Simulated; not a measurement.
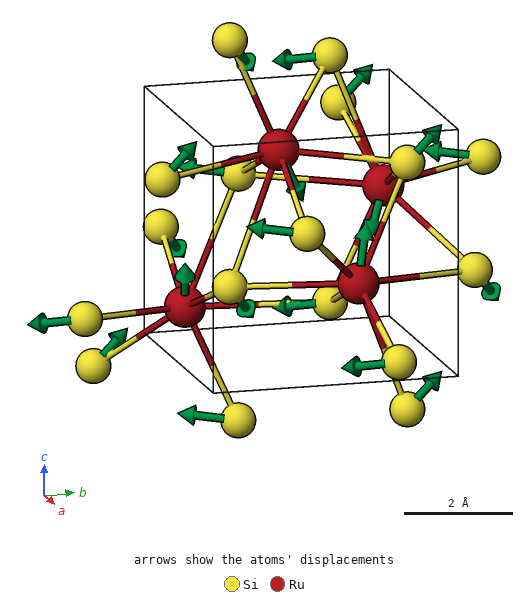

One vibrational mode of crystalline SiRu at the zone centre. The green arrows are the displacements of the atoms (eigenvector over the root of the mass), of arbitrary overall length and sign. Style: ball-and-stick. Shown: the cell of the calculation, slightly off an axis.

The calculation used an electronic-structure code, DFT PBE, scalar-relativistic, plane waves, PAW. Set-up: plane-wave cutoff 420 eV; k-point mesh 8 × 8 × 8; occupations gaussian; smearing width 0.01 eV; no spin polarisation.

Frequencies are those without the non-analytic (LO–TO) term.

Question: What mode is this, and where does it lie in the spectrum?

Answer: This is the T mode (triply degenerate; one member of the set is drawn) at 5.67 THz, optical level 3 of 8, counted from below (close levels taken together), infrared- and Raman-active by symmetry. The kinetic energy is shared as Ru 77 %, Si 23 %.

Time and hardware: the PBE phonon run behind this took 9.9 min of wall time on one thread of Intel Xeon Platinum 8488C (Sapphire Rapids), with a peak memory of 1.6 GiB. The host was shared with other jobs. The program was a development build.
